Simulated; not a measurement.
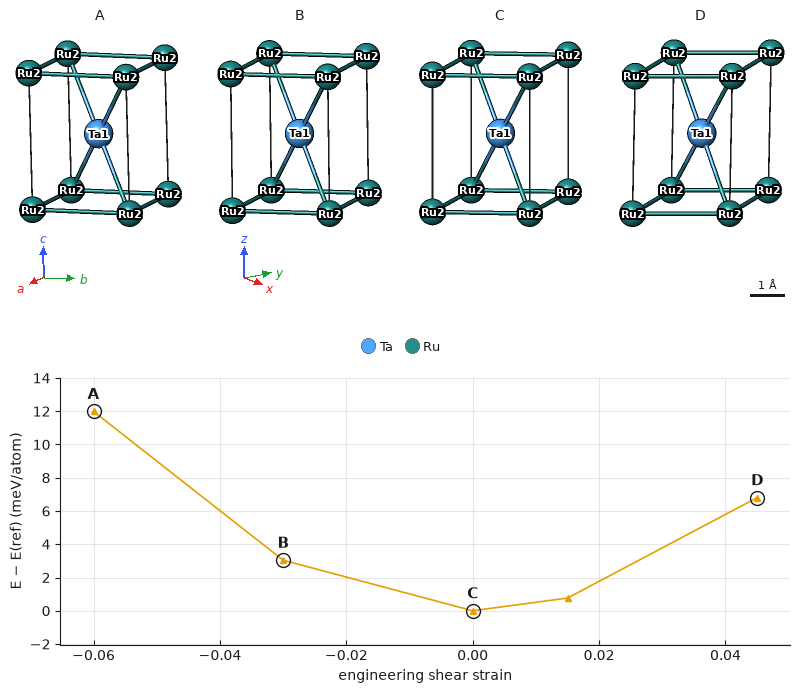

Energy scan for crystalline TaRu (Cmmm), in which the cell is strained in shear in the yz plane, with the atoms kept at their fractional coordinates. x, y and z are the Cartesian axes of the input. The lettered frames are marked on the plot. The picture is a ball-and-stick view of the cell of the calculation, seen slightly off an axis.

All numbers below come from DFT r2SCAN, scalar-relativistic, plane waves, PAW. Set-up: plane-wave cutoff 500 eV; k-point mesh 18 × 18 × 12; occupations gaussian; smearing width 0.15 eV; no spin polarisation. Energies (free energies at the smearing named) are counted from the cell as listed in its source, which wasn't relaxed.

**Describe the profile.**

Of the computed points the lowest is at the strain 0.00, 0.0 meV/atom. The end points stand at 12.0 meV/atom (−0.06) and 6.8 meV/atom (0.045). The unrelaxed reference is under a pressure of −5.2 GPa. The distortion takes the space group from Cmmm to C2/m. At the strain −0.06 the cell of the drawing goes a 2.867 → 2.868 Å, b 2.867 → 2.868 Å, c 4.162 → 4.164 Å, α 90.0° → 92.8°, β 90.0° → 87.2°.

Run times: 5 of the runs behind this (r2SCAN single point; inputs of 2 atoms) needed 73 to 98 s of wall time each (median 96 s), on one thread of Intel Xeon Platinum 8259CL (Skylake/Cascade Lake) or Intel Xeon at 2.5 GHz (Skylake/Cascade Lake). The hosts were shared, so the times are rough. The program was a development build.
